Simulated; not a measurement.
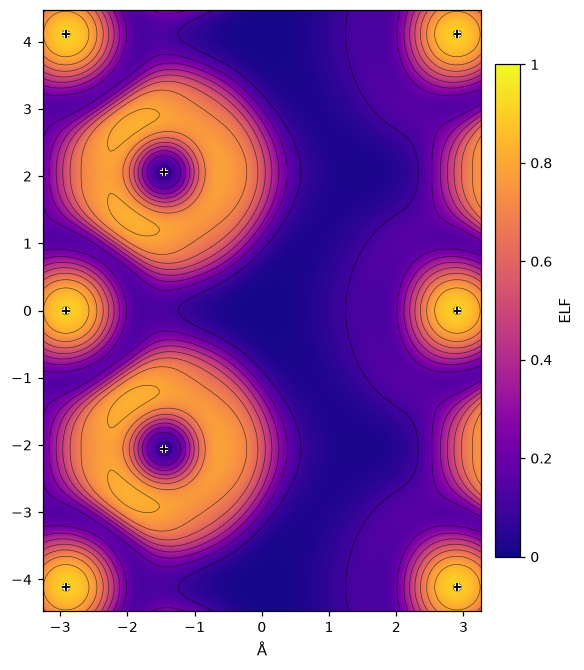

The electron localisation function on a plane through atoms (crosses mark nuclei in the plane).

The calculation used DFT, LDA, PAW with the program's default frozen-core files, scalar-relativistic.

Candidates:
A. EuP, a = 5.92 Å, b = 5.92 Å, c = 5.92 Å, α = 90.00°, β = 90.00°, γ = 90.00°. Space group Fm-3m; a structure from a database of computed crystals, not necessarily the ambient phase; computed pressure about −6 GPa in this cell; no Hubbard U on the f states and no spin–orbit coupling; spin-polarised.
B. MnSe, a = 5.82 Å, b = 5.82 Å, c = 5.82 Å, α = 90.00°, β = 90.00°, γ = 90.00°. Space group F-43m; computed pressure about −3 GPa in this cell; spin-polarised.

### Which candidate gave the map?

Candidate B: MnSe on the (101) plane of the conventional cell, which holds Mn and Se. Mn–Se (2.52 Å): the ELF is about 0.55 at the midpoint.

Of two timed runs behind this (inputs of 2 atoms), the shorter took 2.8 s of wall time and the longer 13 s, on 2 threads of Arm Neoverse V1 or Arm Neoverse V2. The hosts were shared, so the times are rough. The program was a development build.
